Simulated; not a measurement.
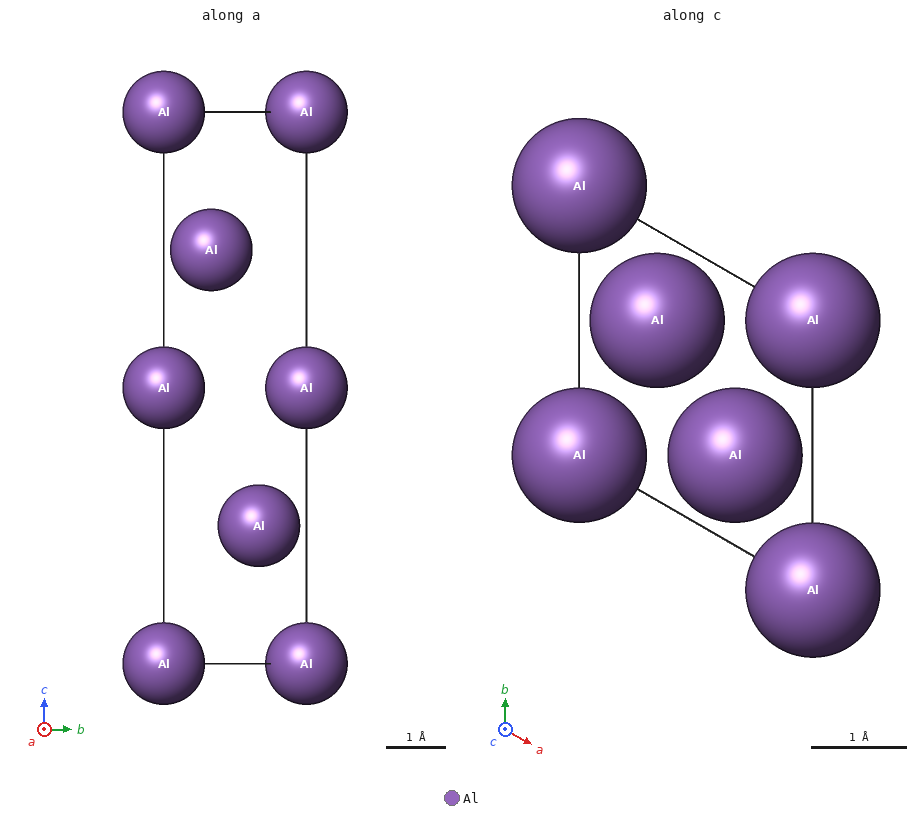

Spheres-only drawing of the structure, looking along the a axis and along the c axis. The parallelepiped is the conventional unit cell.

Al, space group P6_3/mmc (No. 194), a = 2.84 Å, b = 2.84 Å, c = 9.50 Å, α = 90.00°, β = 90.00°, γ = 120.00°.

Calculation details: unnamed code, DFT PBE, scalar-relativistic, plane waves, PAW; a basis cut at 420 eV, an 18×18×6 sampling of the Brillouin zone, Gaussian smearing of 0.1 eV, no spin polarisation.

### Is it conducting or gapped at this level?

A metal: bands cross the Fermi level.

### What is the pressure at this volume?

The computed pressure is -0.1 GPa, close to zero. The stress isn't hydrostatic: its largest component is 1.4 GPa in size.

The model was built from a structure listed in the Materials Project. The cell was then strained or its atoms displaced on purpose. The program was used for an electronic-structure calculation on it.

The PBE single point behind this (4 atoms in its input) took 13 s of wall time on one thread (processor not recorded). Launch command: `dft run input.yaml --threads 1 --pin off --max-ram 1331MiB --backend cpu --events-out ev --progress --plain --runs-dir out`. The program was a development build.
